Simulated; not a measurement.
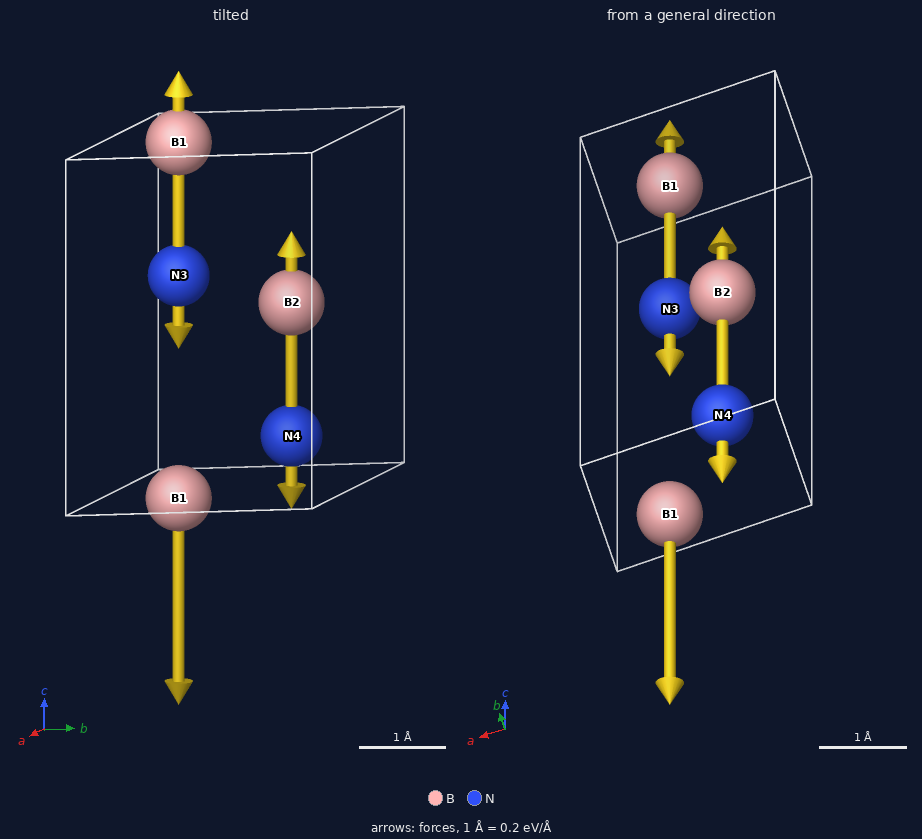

The figure gives a spheres-only picture of the atoms, viewed slightly off an axis and from a general direction. The lines enclose the simulation cell; boundary atoms appear with their images. The arrows are the computed forces on the atoms.

System: BN. Computed with DFT PBEsol, scalar-relativistic, plane waves, PAW. Settings: 650 eV cutoff, the zone sampled with 12×12×6 points, Gaussian smearing of 0.05 eV, no spin polarisation.

**Is the structure at a minimum of the energy?**

No. The atoms still feel forces of up to about 0.42 eV/Å, far above a usual threshold of 0.01 to 0.03 eV/Å.

**Which atom carries the strongest force?**

B1, B2, N3 and N4, about 0.42 eV/Å.

**How big are the forces on each element on average?**

Mean magnitudes: about B 0.42 eV/Å, N 0.42 eV/Å.

The structure comes from a structure listed in the Materials Project. The cell was then strained or its atoms displaced on purpose. An electronic-structure calculation with the program was run on it.

Cost: the PBEsol single point behind this (4 atoms in its input) took 6.6 s (wall time) on one thread of Intel Xeon at 2.7 GHz, with a peak memory of 0.37 GiB. The host was shared with other jobs. The program was a development build.
